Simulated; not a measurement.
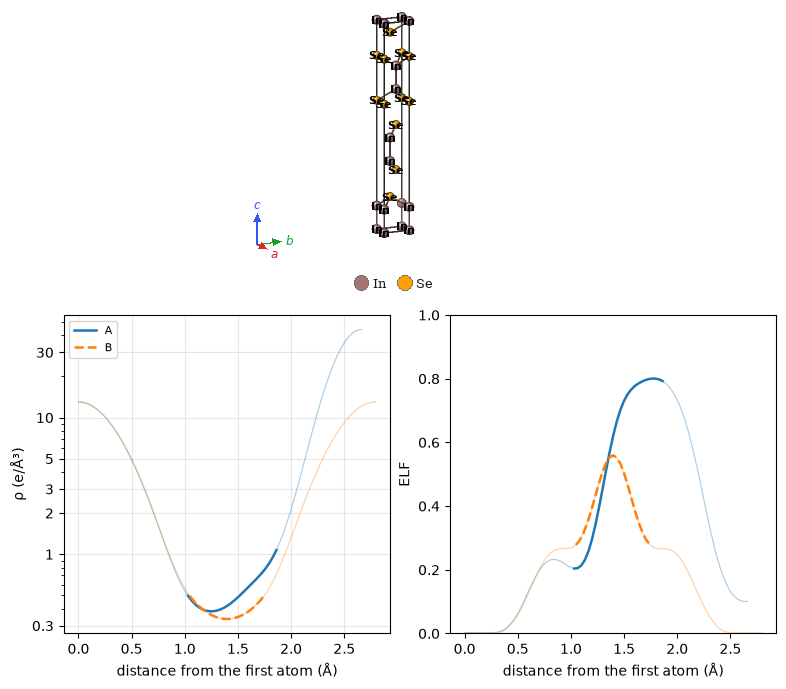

InSe. Valence pseudo-density and ELF along straight lines between neighbouring atoms. Thin, pale parts lie inside the atomic spheres. The structure is drawn too.

Space group R3m.

Level of theory: DFT PBE+D3(BJ), spin-orbit coupling, plane waves, PAW.

Core electrons are frozen (PAW), and the valence fields are smoothed inside the atomic spheres.

Input file:

```
crystal:
  lattice:
    - [2.0184887238, 1.1653750081, 8.3027172717]
    - [-2.0184887238, 1.1653750081, 8.3027172717]
    - [0.0, -2.3307500161, 8.3027172717]
  atoms:
    - { symbol: In, position: [-0.0003856653, -0.0003856653, -0.0003856653] }
    - { symbol: In, position: [0.1117587351, 0.1117587351, 0.1117587351] }
    - { symbol: Se, position: [0.6147242529, 0.6147242529, 0.6147242529] }
    - { symbol: Se, position: [0.8299026773, 0.8299026773, 0.8299026773] }
basis:
  ecutwfc: 420
kpoints:
  mp_grid: { grid: [12, 12, 12] }
  band_path:
    path:
      - [[0.0, 0.0, 0.0], [-0.5, -0.5, -0.5], [-0.5, -0.17980075, -0.82019925]]
      - [[-0.17980075, 0.17980075, -0.5], [0.0, 0.0, -0.5], [0.0, 0.0, 0.0], [0.0, 0.33990037, -0.33990037]]
      - [[-0.33990037, 0.0, -0.66009963], [-0.5, 0.0, -0.5], [0.0, 0.0, 0.0]]
    npoints: 10
hamiltonian:
  xc: pbe
  dispersion: d3bj
scf:
  occupations: { method: gaussian, width: 0.02 }
output:
  forces: true
  stress: true
  eigenvalues: true
  populations: true
  dos: { projected: true, de: 0.02 }
  bader: false
  write_density: true
  write_potential: true
  elf: true
  volumetric_format: npy
magnetization:
  noncollinear: true
  spin_orbit: true
```

Command:

```sh
dft run input.yaml --threads 4 --pin off --max-ram 10240MiB --backend cpu --events-out ev --progress --plain --runs-dir out
```

Below, planes, directions and counts refer to the conventional cell (a = 4.04 Å, b = 4.04 Å, c = 24.91 Å, α = 90.00°, β = 90.00°, γ = 120.00°).

Which curve belongs to which contact (In–In and In–Se)? The first atom named is at distance zero.

Answer. Curve A: In–Se (2.66 Å): ρ at the midpoint is about 0.39 e/Å³; the ELF is about 0.50 at the midpoint. Curve B: In–In (2.79 Å): ρ at the midpoint is about 0.34 e/Å³; the ELF reaches about 0.55 near the midpoint.

Run time: the PBE+D3(BJ) single point with spin-orbit coupling behind this (4 atoms in its input) took 2.6 min of wall time on 4 threads of Arm Neoverse V2. The host was shared with other jobs. The program was a development build.
